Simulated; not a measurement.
## Run report: Ta8N9, geometry relaxation (part 1 of 4)

- system: Ta8N9 (slab, 34 atoms in the cell)
- method: DFT PBE+D3(BJ), scalar-relativistic, plane waves, PAW, no spin polarisation

The structure derives from an entry of the Crystallography Open Database. The input holds or restrains some coordinates. It belongs to a series of runs on one base structure; here: 1 N2 a cell, flat, over a hollow Ta-N site. Figures and captions count atoms from 1; the log counts them from 0 in places.

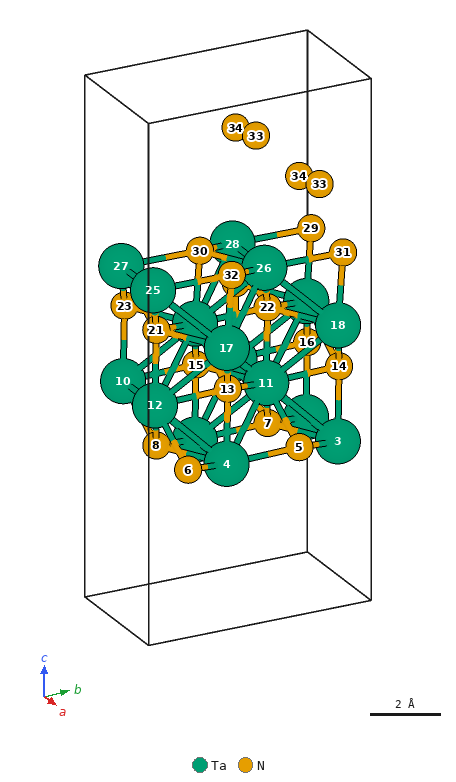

Fig. 1: The input geometry (ball-and-stick view of the cell of the calculation, with the vacuum cut short, seen slightly off an axis; atoms are numbered from 1 in the order of the input). An atom can appear more than once, as a periodic image.

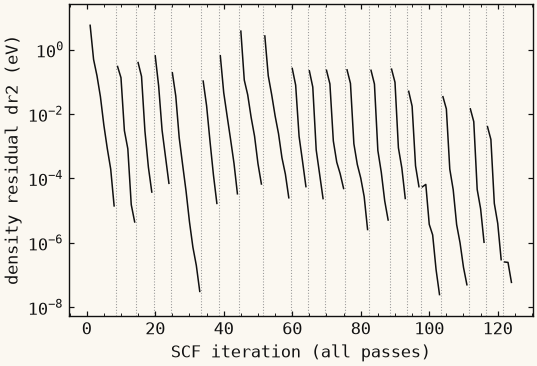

Fig. 2: Convergence of the self-consistent field: density residual dr2 against the SCF iteration. The dotted lines part the SCF passes of the relaxation: geometry steps, rejected trials and re-solves on a re-selected basis. The 21 passes take 3 to 9 iterations each, 124 in all.

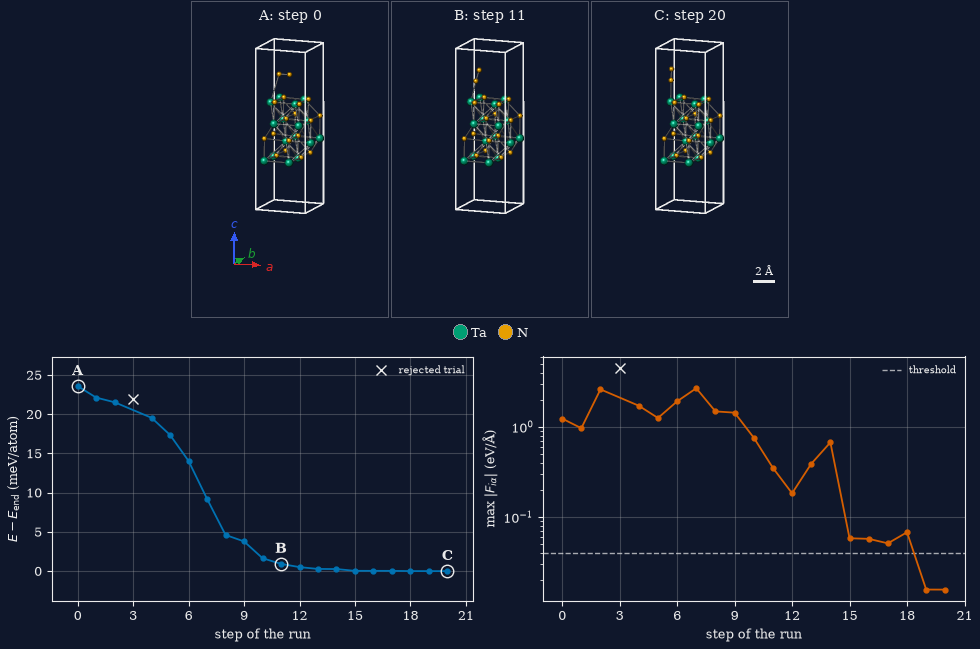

Fig. 3: Frames of the restrained relaxation (ball-and-stick view of the cell of the calculation, with the vacuum cut short (origin shifted), seen slightly off an axis) above the curves, on which the letters mark them (the first geometry is step 0 here and step 1 in the log).

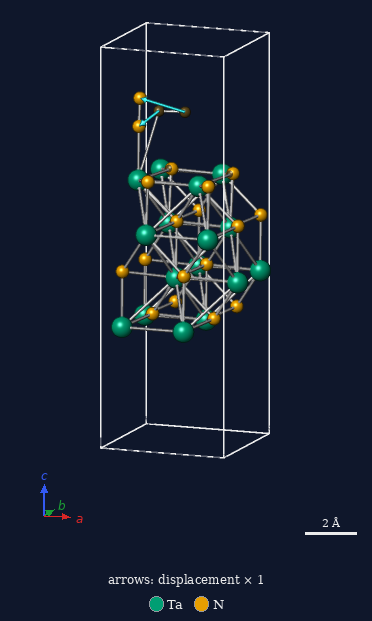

Fig. 4: Start (faint) and end (solid) with the displacements as teal arrows, at true length (ball-and-stick view of the cell of the calculation, with the vacuum cut short (origin shifted), seen slightly off an axis). Over 20 geometry steps the energy falls by 23.6 meV per atom. Largest force component left free by the constraints: 1.2 eV/Å at the start, 0.016 eV/Å at the end. The line search rejected the trial step at point 3 (counted from 0) and went back. The atom that moves furthest is N33 (1.87 Å). Largest moves by element: N 1.87 Å, Ta 0.05 Å. The cell doesn't change. Among the contacts that change: Ta26–N34 2.921 → 2.144 Å, Ta25–N32 2.390 → 2.294 Å, Ta27–N30 2.390 → 2.295 Å, Ta28–N29 2.390 → 2.477 Å. Among the angles that change: Ta26–N34–N33 102.0° → 177.3°, Ta19–N30–Ta27 79.7° → 81.9°, Ta27–N30–Ta28 133.1° → 135.1°. (Atoms are counted from 1 in the order of the input.)

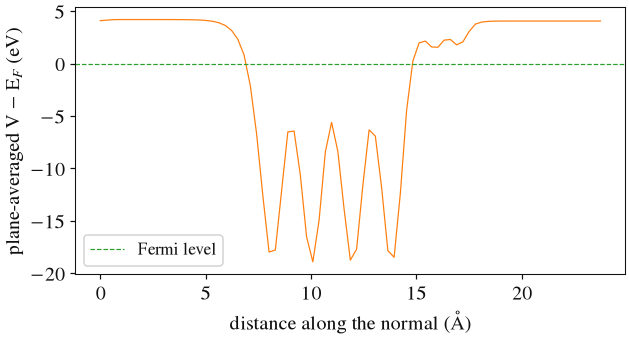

Fig. 5: Plane average of the electrostatic potential energy of an electron across the cell, from the Fermi level. The vacuum level lies 4.05 eV above the Fermi level on the upper side and 4.19 eV on the lower.

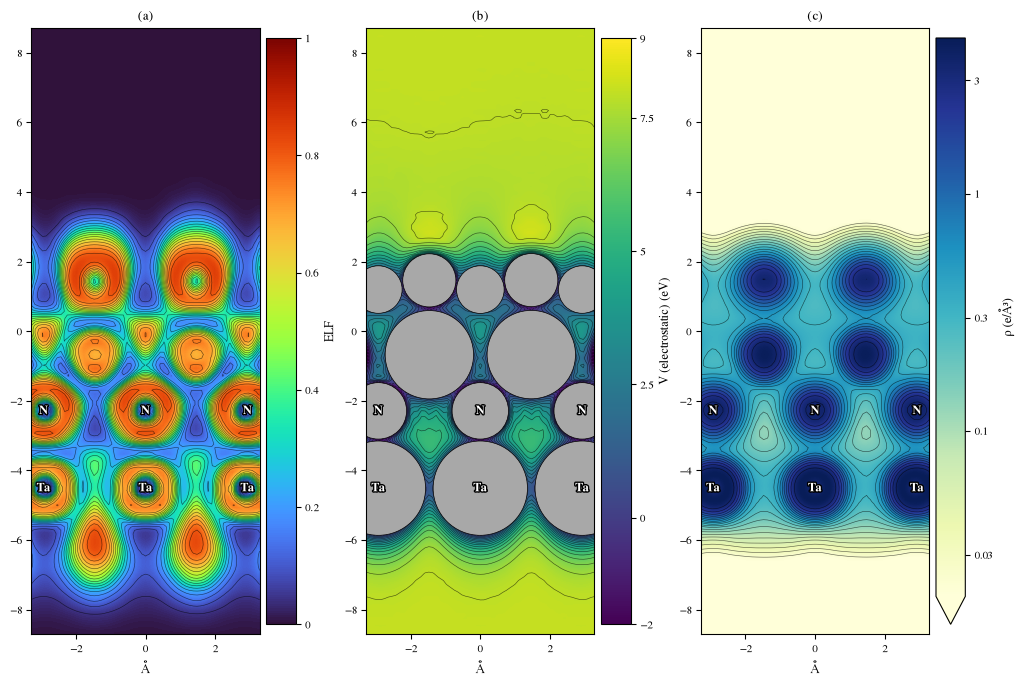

Fig. 6: (a) electron localisation function; (b) electrostatic potential energy of an electron; (c) valence charge density (pseudo) on the (010) plane of the calculation cell, a cut from vacuum to vacuum. Grey discs, where drawn, cover atomic cores. Ta–N (2.22 Å): the density is about 0.55 e/Å³ at the midpoint; the ELF is about 0.20 at the midpoint; a polar contact without a shared pair, in a metal. The density dies away to nearly zero in the vacuum. The strong features right at Ta lie inside the PAW spheres (semicore, d or f shells) and say nothing about bonding. In a PAW calculation such maps are meaningful between the atoms, not at the nuclei.

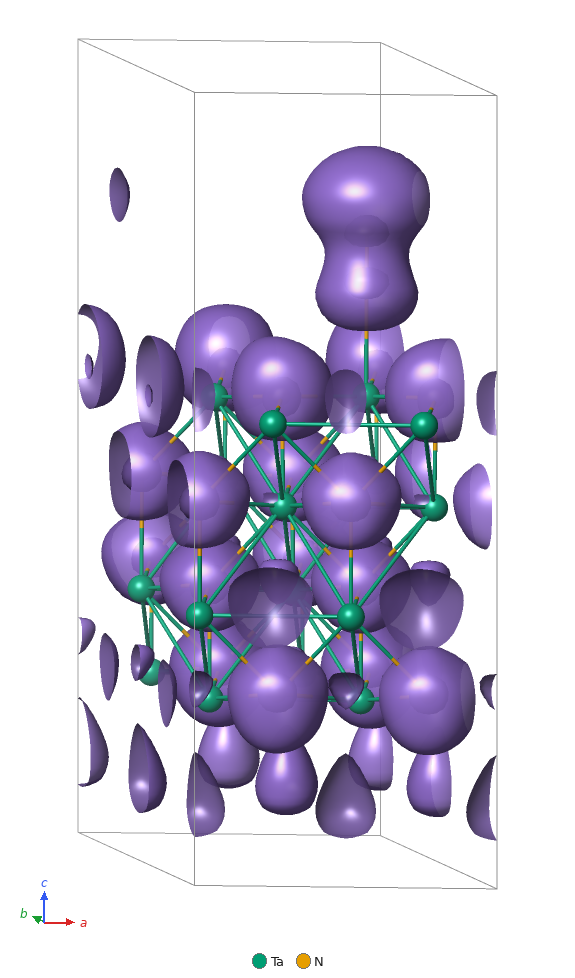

Fig. 7: Isosurface of the ELF at 0.6 (purple), seen slightly off an axis. Only the valence region is drawn (cores and ρ < 0.01 e/Å³ removed). Sticks mark near contacts. Profiles from the grid: N–N (1.12 Å): the ELF peaks at about 0.85 between the atoms (inside overlapping PAW spheres, so only a guide); a double or triple bond. Ta–N (2.07 Å): the ELF is about 0.30 at the midpoint; no shared pair; the contact is polar.

The input and output of the run follow.

### Input file
```yaml
crystal:
  lattice:
    - [5.8570264689, 0.0, 0.0]
    - [-2.9285132344, 7.676225948, 0.0]
    - [0.0, 0.0, 24.028017262]
  atoms:
    - { symbol: Ta, position: [0.2159659585, 0.9319319171, 0.3329446584] }
    - { symbol: Ta, position: [0.2159659586, 0.4319319171, 0.3329446584] }
    - { symbol: Ta, position: [0.7159659585, 0.9319319171, 0.3329446584] }
    - { symbol: Ta, position: [0.7159659586, 0.4319319171, 0.3329446584] }
    - { symbol: "N", position: [0.8591591502, 0.7183183005, 0.3461485805] }
    - { symbol: "N", position: [0.8591591502, 0.2183183005, 0.3461485805] }
    - { symbol: "N", position: [0.3591591502, 0.7183183005, 0.3461485805] }
    - { symbol: "N", position: [0.3591591502, 0.2183183005, 0.3461485805] }
    - { symbol: Ta, position: [0.0751251087, 0.6502502175, 0.4121681906] }
    - { symbol: Ta, position: [0.0751251087, 0.1502502175, 0.4121681906] }
    - { symbol: Ta, position: [0.5751251087, 0.6502502175, 0.4121681906] }
    - { symbol: Ta, position: [0.5751251088, 0.1502502175, 0.4121681906] }
    - { symbol: "N", position: [0.7183183005, 0.436636601, 0.4253721127] }
    - { symbol: "N", position: [0.7183183005, 0.936636601, 0.4253721127] }
    - { symbol: "N", position: [0.2183183005, 0.436636601, 0.4253721127] }
    - { symbol: "N", position: [0.2183183005, 0.936636601, 0.4253721127] }
    - { symbol: Ta, position: [0.9352137762, 0.3703226177, 0.4924226308] }
    - { symbol: Ta, position: [0.9352137762, 0.8703226177, 0.4924226308] }
    - { symbol: Ta, position: [0.4352137762, 0.3703226177, 0.4924226308] }
    - { symbol: Ta, position: [0.4352137762, 0.8703226177, 0.4924226308] }
    - { symbol: "N", position: [0.5779496702, 0.1557011568, 0.5051786559] }
    - { symbol: "N", position: [0.5779496702, 0.6557011568, 0.5051786559] }
    - { symbol: "N", position: [0.0779496702, 0.1557011568, 0.5051786559] }
    - { symbol: "N", position: [0.0779496702, 0.6557011568, 0.5051786559] }
    - { symbol: Ta, position: [0.7902192826, 0.080376718, 0.5708020575] }
    - { symbol: Ta, position: [0.7902192826, 0.580376718, 0.5708020575] }
    - { symbol: Ta, position: [0.2902192826, 0.080376718, 0.5708020575] }
    - { symbol: Ta, position: [0.2902192826, 0.580376718, 0.5708020575] }
    - { symbol: "N", position: [0.4449110494, 0.8897919422, 0.581752877] }
    - { symbol: "N", position: [0.4449110494, 0.3897919422, 0.581752877] }
    - { symbol: "N", position: [0.9449110494, 0.8897919422, 0.581752877] }
    - { symbol: "N", position: [0.9449110494, 0.3897919422, 0.581752877] }
    - { symbol: "N", position: [0.117565166, 0.7350843301, 0.6849657212] }
    - { symbol: "N", position: [-0.0819677039, 0.7005698125, 0.6849657212] }
basis:
  ecutwfc: 420
kpoints:
  mp_grid: { grid: [4, 3, 1] }
hamiltonian:
  xc: pbe
  dispersion: d3bj
scf:
  occupations: { method: gaussian, width: 0.1 }
output:
  forces: true
  eigenvalues: true
  write_density: true
  write_potential: true
  elf: true
  volumetric_format: npy
relax:
  adjacent_minimum: "off"
  f_tol: 0.04
  max_steps: 100
  constraints: [{ sites: [0, 1, 2, 3, 4, 5, 6, 7, 8, 9, 10, 11, 12, 13, 14, 15] }]
efield:
  axis: 3
  dipole_correction: true
  ramp_width: 0.04
```

Command:
```bash
dft run input.yaml --threads 4 --pin off --max-ram 10240MiB --backend cpu --events-out ev --progress --plain --runs-dir out
```

### Output
```
Engine: dft, aarch64-unknown-linux-gnu
Pseudopotentials: kind: paw
Pseudopotential: Ta, paw, valence charge 13, recommended cutoff 420 eV (normal), Ta.paw
Pseudopotential: N, paw, valence charge 5, recommended cutoff 420 eV (normal), N.paw
Functional definition: PBE
  parameter kappa = 0.804
  parameter beta = 0.06672455060314922
  exchange = pbe_x(kappa = kappa, mu = beta*pi^2/3)
  correlation = pbe_c(beta = beta)
Crystal: 34 atoms, lattice volume = 1080.296 Å³
Basis set: ecut = 420 eV, 21189 PW (Γ), exchange–correlation on 80×120×324 points (8 copies of the dense FFT grid, shifted against one another)
Bands: 183, of which v1, the nominal top of the filled ones, is band 149 counted from 1 (148 counted from 0)
Symmetry: 1 space group operations
Space group: P1 (ITA 1), of the structure as read, at distance tolerance 1.0e-4 Å
k-points: 7 of 12 (time reversal used)
Non-local potential: Ta, projectors of the file, l = 0: 3, l = 1: 2, l = 2: 2, l = 3: 1
Non-local potential: N, projectors of the file, l = 0: 2, l = 1: 2, l = 2: 1
PAW form: soft (Blöchl's): semilocal exchange-correlation on the pseudo side does not see the compensation charge
PAW one-centre angular grid: Ta, 590 points (default); XC on 64 Gauss nodes
PAW one-centre angular grid: N, 110 points (default); XC on 64 Gauss nodes
Initial density: superposition of atomic densities (neutral atoms: chi_scale 0, normalization atom), corrected by the library's trained network
Initial wavefunctions: pseudopotential atomic-orbital guess
Functional: x = pbe(κ = 0.804, μ = 0.2195149727645171), c = pbe(β = 0.06672455060314922)
SCF iter   1: F=—  HF=-165858.247426 eV  |F-HF|=—  |Δ(HF+E_count)|=         —  Δρ=7.56e-3  dr2=5.68e0  ethr=1.77e-3  p=-0.192 e·Å  D=-3.21e-2 V/Å  ΔV_dip=0.77 eV  dr2_dipole=3.45e0  V_vac-E_F(+/−)=4.54/3.77 eV  ⟨swp⟩=8.6  Hψ=6830  notcnv=0  defer=16
efield: sawtooth ramp at fractional position 0.9890 (placed from the atoms, in the widest stretch of the axis that holds none; the zero of the levels goes with the place), width 0.0400; the density the first Hamiltonian is built on has a dipole p = -0.192 e·Å; the dipole correction subtracts the counter field D = -3.21e-2 V/Å, which shifts the + side's vacuum level by +0.77 eV against the − side's; the planar-averaged density in the ramp window peaks in size at 4.4e-5 e/Å³
preconditioner: auto → LDOS  [metal: Δε(μ)=0.017 eV  Ē_g=8.599 eV  σ=0.100 eV  W_gap=0.09  n_scr=178 (ndim 8)  ℏωp=14.6 eV  f_vac=0.579  D(μ)=18.78/eV (n_scr^D=112)  β→1.0]
SCF iter   2: F=—  HF=-165857.973706 eV  |F-HF|=—  |Δ(HF+E_count)|=   2.74e-1  Δρ=4.92e-3  dr2=4.95e-1  ethr=1.77e-3  p=0.192 e·Å  D=3.22e-2 V/Å  ΔV_dip=-0.77 eV  dr2_dipole=3.88e-2  V_vac-E_F(+/−)=3.40/4.17 eV  ⟨swp⟩=3.1  Hψ=2079  notcnv=0  defer=167
SCF iter   3: F=—  HF=-165857.940694 eV  |F-HF|=—  |Δ(HF+E_count)|=   3.30e-2  Δρ=1.76e-3  dr2=1.53e-1  ethr=1.66e-4  p=0.135 e·Å  D=2.26e-2 V/Å  ΔV_dip=-0.54 eV  dr2_dipole=7.46e-2  V_vac-E_F(+/−)=3.55/4.09 eV  ⟨swp⟩=2.3  Hψ=2151  notcnv=0  defer=153
SCF iter   4: F=—  HF=-165857.929210 eV  |F-HF|=—  |Δ(HF+E_count)|=   1.15e-2  Δρ=6.91e-4  dr2=3.43e-2  ethr=5.15e-5  p=0.171 e·Å  D=2.87e-2 V/Å  ΔV_dip=-0.69 eV  dr2_dipole=1.54e-2  V_vac-E_F(+/−)=3.46/4.15 eV  ⟨swp⟩=2.0  Hψ=1595  notcnv=0  defer=153
SCF iter   5: F=—  HF=-165857.930234 eV  |F-HF|=—  |Δ(HF+E_count)|=   1.02e-3  Δρ=3.97e-4  dr2=4.53e-3  ethr=1.15e-5  p=0.189 e·Å  D=3.16e-2 V/Å  ΔV_dip=-0.76 eV  dr2_dipole=7.39e-5  V_vac-E_F(+/−)=3.42/4.18 eV  ⟨swp⟩=2.0  Hψ=1760  notcnv=0  defer=153
SCF iter   6: F=—  HF=-165857.930307 eV  |F-HF|=—  |Δ(HF+E_count)|=   7.28e-5  Δρ=1.98e-4  dr2=8.49e-4  ethr=1.52e-6  p=0.190 e·Å  D=3.19e-2 V/Å  ΔV_dip=-0.77 eV  dr2_dipole=2.95e-5  V_vac-E_F(+/−)=3.43/4.19 eV  ⟨swp⟩=2.0  Hψ=1731  notcnv=0  defer=153
SCF iter   7: F=—  HF=-165857.930372 eV  |F-HF|=—  |Δ(HF+E_count)|=   6.48e-5  Δρ=8.46e-5  dr2=1.94e-4  ethr=2.85e-7  p=0.190 e·Å  D=3.19e-2 V/Å  ΔV_dip=-0.77 eV  dr2_dipole=5.40e-5  V_vac-E_F(+/−)=3.43/4.20 eV  ⟨swp⟩=3.0  Hψ=1954  notcnv=0  defer=153
SCF iter   8: F=-165857.930445 eV  HF=-165857.930438 eV  |F-HF|=6.75e-6  |Δ(HF+E_count)|=   6.60e-5  Δρ=2.90e-5  dr2=1.39e-5  ethr=1.34e-8  p=0.191 e·Å  D=3.21e-2 V/Å  ΔV_dip=-0.77 eV  dr2_dipole=3.74e-6  V_vac-E_F(+/−)=3.43/4.20 eV  ⟨swp⟩=28.9  Hψ=16102  notcnv=0
SCF 1 converged in 8 iterations: F = -165857.930445 eV  dr2 = 1.39e-5
  greatest PAW one-centre occupation: 0.999 electrons in one spin orbital (limit 2), on the Ta atom at site 26 (counted from 0), in its partial waves of l = 0
relax step   1: F+E_penalty+E_count = -165857.93044471 eV  Δ(F+E_penalty+E_count) = +0.000e0 eV  max|allowed force component| = 1.236e0 eV/Å  Δτ_max = 0.0000 Å  (8 SCF iters, dr2 threshold 4.00e-5 eV, accepted)
Initial density: handed on by an earlier stage of this run
Initial wavefunctions: those handed on with the density
iter 1 solved again at ethr=9.89e-5 eV; its pass at ethr=3.10e-3 eV (dr2=2.95e-1 eV) is discarded
SCF iter   1: F=—  HF=-165858.054611 eV  |F-HF|=—  |Δ(HF+E_count)|=         —  Δρ=8.57e-3  dr2=2.99e-1  ethr=9.89e-5  p=0.191 e·Å  D=3.21e-2 V/Å  ΔV_dip=-0.77 eV  dr2_dipole=2.37e-3  V_vac-E_F(+/−)=3.43/4.20 eV  ⟨swp⟩=2.0  Hψ=4782  notcnv=0  defer=74
efield: sawtooth ramp at fractional position 0.9890 (handed on by an earlier solve), width 0.0400; the density the first Hamiltonian is built on has a dipole p = 0.191 e·Å; the dipole correction subtracts the counter field D = 3.21e-2 V/Å, which shifts the + side's vacuum level by -0.77 eV against the − side's; the planar-averaged density in the ramp window peaks in size at 3.5e-6 e/Å³
preconditioner: auto → LDOS  [metal: Δε(μ)=0.022 eV  Ē_g=8.592 eV  σ=0.100 eV  W_gap=0.12  n_scr=178 (ndim 8)  ℏωp=14.6 eV  f_vac=0.576  D(μ)=22.70/eV (n_scr^D=146)  β→1.0]
SCF iter   2: F=—  HF=-165858.031333 eV  |F-HF|=—  |Δ(HF+E_count)|=   2.33e-2  Δρ=3.89e-3  dr2=1.34e-1  ethr=9.89e-5  p=0.166 e·Å  D=2.78e-2 V/Å  ΔV_dip=-0.67 eV  dr2_dipole=5.10e-4  V_vac-E_F(+/−)=3.54/4.21 eV  ⟨swp⟩=3.6  Hψ=2334  notcnv=0  defer=74
SCF iter   3: F=—  HF=-165857.980744 eV  |F-HF|=—  |Δ(HF+E_count)|=   5.06e-2  Δρ=6.35e-4  dr2=3.03e-3  ethr=4.50e-5  p=0.192 e·Å  D=3.22e-2 V/Å  ΔV_dip=-0.77 eV  dr2_dipole=9.97e-5  V_vac-E_F(+/−)=3.43/4.21 eV  ⟨swp⟩=3.0  Hψ=1978  notcnv=0  defer=74
SCF iter   4: F=—  HF=-165857.980283 eV  |F-HF|=—  |Δ(HF+E_count)|=   4.61e-4  Δρ=2.87e-4  dr2=8.28e-4  ethr=1.02e-6  p=0.192 e·Å  D=3.22e-2 V/Å  ΔV_dip=-0.77 eV  dr2_dipole=3.32e-6  V_vac-E_F(+/−)=3.43/4.21 eV  ⟨swp⟩=3.0  Hψ=2006  notcnv=0  defer=86
SCF iter   5: F=—  HF=-165857.980163 eV  |F-HF|=—  |Δ(HF+E_count)|=   1.20e-4  Δρ=3.47e-5  dr2=1.52e-5  ethr=2.78e-7  p=0.193 e·Å  D=3.23e-2 V/Å  ΔV_dip=-0.78 eV  dr2_dipole=4.50e-7  V_vac-E_F(+/−)=3.43/4.21 eV  ⟨swp⟩=2.9  Hψ=1752  notcnv=0  defer=84
SCF iter   6: F=-165857.980203 eV  HF=-165857.980197 eV  |F-HF|=5.81e-6  |Δ(HF+E_count)|=   3.39e-5  Δρ=1.32e-5  dr2=4.41e-6  ethr=5.10e-9  p=0.194 e·Å  D=3.24e-2 V/Å  ΔV_dip=-0.78 eV  dr2_dipole=1.05e-7  V_vac-E_F(+/−)=3.43/4.21 eV  ⟨swp⟩=27.1  Hψ=14735  notcnv=0
SCF 2 converged in 6 iterations: F = -165857.980203 eV  dr2 = 4.41e-6
  greatest PAW one-centre occupation: 0.999 electrons in one spin orbital (limit 2), on the Ta atom at site 24 (counted from 0), in its partial waves of l = 0
relax step   2: F+E_penalty+E_count = -165857.98020274 eV  Δ(F+E_penalty+E_count) = -4.976e-2 eV  max|allowed force component| = 9.672e-1 eV/Å  Δτ_max = 0.1960 Å  (6 SCF iters, dr2 threshold 9.55e-5 eV, accepted)
[... from here on the SCF iterations and repeated set-up lines of each step are left out, up to the last step ...]
SCF 3 converged in 5 iterations: F = -165858.000465 eV  dr2 = 3.74e-5
relax step   3: F+E_penalty+E_count = -165858.00046531 eV  Δ(F+E_penalty+E_count) = -2.026e-2 eV  max|allowed force component| = 2.604e0 eV/Å  Δτ_max = 0.1950 Å  (5 SCF iters, dr2 threshold 5.85e-5 eV, accepted)
SCF 4 converged in 5 iterations: F = -165857.984859 eV  dr2 = 6.99e-5
```

The PBE+D3(BJ) relaxation behind this (34 atoms in its input) took 23 min on 4 threads of Arm Neoverse V2, with a peak memory of 3.9 GiB. The host was shared, and the program was a development build.
